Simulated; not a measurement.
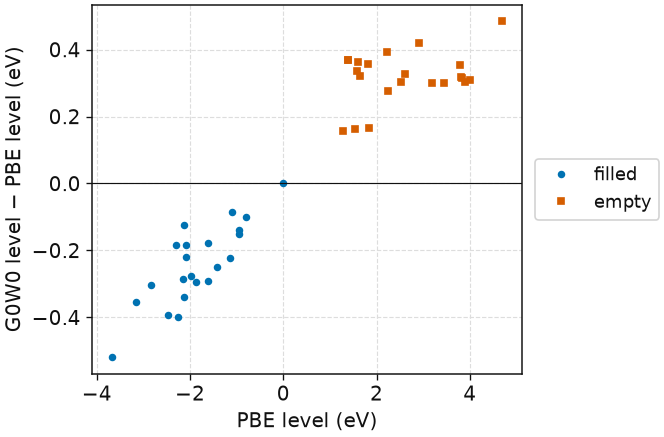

Change of each level from PBE to G0W0 against its PBE energy, both sets counted from their own valence top.

System: WN2, space group P-6m2, 3 atoms in the cell, relaxed with r2SCAN; a = 2.910 Å, c = 3.893 Å (hexagonal axes). Starting point: PBE, built-in PAW set, no spin polarisation, no spin-orbit coupling, 6×6×4 k mesh, 420 eV cutoff, fixed occupations. Many-body step: G0W0 with empty bands 46, screening cutoff 80 eV and frequency treatment contour deformation.

Question: What does G0W0 do to the gap?

Answer: Over the k points that were corrected, the smallest gap goes from 1.28 eV in PBE (H to K) to 1.43 eV in G0W0 (H to K), a change of +0.15 eV (+12 %).

Question: Is the correction a rigid shift of the empty levels?

Answer: Counted from the valence top, the lowest empty level moves by +0.36 eV at H, +0.15 eV at K and +0.37 eV at Γ; over the 11 points that were corrected the shifts run from +0.15 to +0.39 eV: a spread of 0.24 eV on a mean of 0.30 eV, so one scissor shift doesn't describe this level. Only two empty levels a point were corrected, so a higher one could drop under them. The top filled level also moves against the valence top, by −0.40 eV at M.

Question: What are the quasiparticle weights at the band edges?

Answer: The quasiparticle weight (renormalisation factor) lies between 0.74 and 0.79 for the top filled and first empty levels.

```csv
k point,PBE direct gap (eV),G0W0 direct gap (eV)
H,1.61,1.97
K,2.07,2.33
Γ,2.52,3.12
```

Spin-orbit coupling is left out, which matters for W. The k mesh is thin for GW. The cell comes from a database of computed structures, and whether it is the stable form of this composition wasn't checked. Bands, cutoffs and mesh are finite, so these values aren't at the basis limit.

Cost: the run behind this (3 atoms in its input) needed 16 s of wall time on 2 threads of Arm Neoverse V1, with a peak memory of 0.29 GiB. The command was `dft run input.yaml --threads 2 --pin off --max-ram 3686MiB --backend cpu --events-out ev --progress --plain --runs-dir out`. The host was shared, and the program was a development build.
